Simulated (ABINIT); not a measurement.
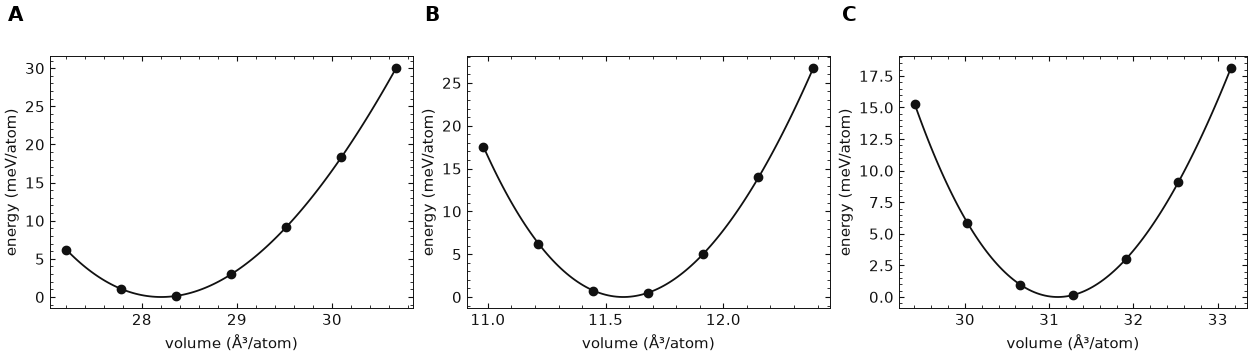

Each panel shows the energy against volume for one of these solids: BP, F-43m (No. 216); CdSe, F-43m (No. 216); SnTe, Fm-3m (No. 225).

Calculation (ABINIT 10.8.3): plane-wave DFT, no spin polarisation; energies at scaled volumes of the given cell, shape and fractions fixed, counted from the fit's minimum, third-order Birch-Murnaghan fit. Level: WC.

Match the panels to the solids.

A is CdSe (energy from 0.13 meV/atom to 30.07 meV/atom, V0 28.2 Å³/atom, B0 52.4 GPa); B is BP (energy from 0.51 meV/atom to 26.79 meV/atom, V0 11.57 Å³/atom, B0 170 GPa); C is SnTe (energy from 0.17 meV/atom to 18.16 meV/atom, V0 31.1 Å³/atom, B0 47.9 GPa).

For BP, limits of the calculation: pressures at fixed basis lie under the slope of the energies.

For CdSe, limits of the calculation: pressures at fixed basis lie under the slope of the energies; the cutoff is too low for a sound stress, which is left out.

For SnTe, limits of the calculation: pressures at fixed basis lie under the slope of the energies; the cutoff is too low for a sound stress, which is left out.

Cost: 3 timed runs behind this (WC equation of state; inputs of 2 atoms) needed 43 s to 2.4 min of wall time each, on one thread of Arm Neoverse V1 or Arm Neoverse V2. Launch command: `abinit run.abi > log 2>&1`. The hosts were shared with other jobs.
